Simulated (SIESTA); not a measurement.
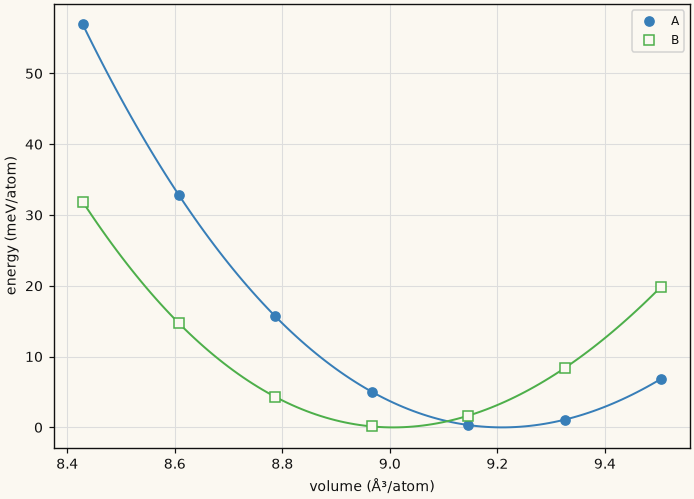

The figure compares two calculations of the energy against volume, each curve from its own zero. The first is for BN, space group P6_3/mmc (No. 194).

The cell holds 4 atoms.

Computed with SIESTA 5.4.2: DFT in numerical atomic orbitals with pseudopotentials, no spin polarisation; energies at scaled volumes of the given cell, shape and fractions fixed, counted from the fit's minimum, third-order Birch-Murnaghan fit. Level: LDA.

k mesh 12×12×4; occupations Fermi–Dirac; smearing width 0.05 eV; potentials PseudoDojo 0.4 standard, converted to PSML, two zetas on semicore shells; program settings basis DZP, mesh cutoff 800 Ry.

In the second, the level changes from LDA to PBEsol.

Which of A and B is the second calculation, and what did the change do?

Answer. A. The equilibrium volume rises from 9.01 to 9.21 Å³/atom (+2.2 %) and the bulk modulus falls from 250 to 243 GPa (−2.8 %).

For both, limits of the calculation: mulliken charges of long orbitals; the atomic fractions, and in a volume scan the shape, are frozen while scaling, which makes layered, chain and framework solids too stiff.

V0 and the bulk modulus come from third-order Birch–Murnaghan fits.

Wall-clock times with 4 atoms in the input: LDA single point (7 runs), 71 to 89 s each; PBEsol single point (7 runs), 93 s to 1.9 min each; LDA equation of state, 9.1 min; PBEsol equation of state, 12 min. They ran on one thread of Arm Neoverse V1 or Arm Neoverse V2. This isn't a like-for-like benchmark. The hosts were shared with other jobs.
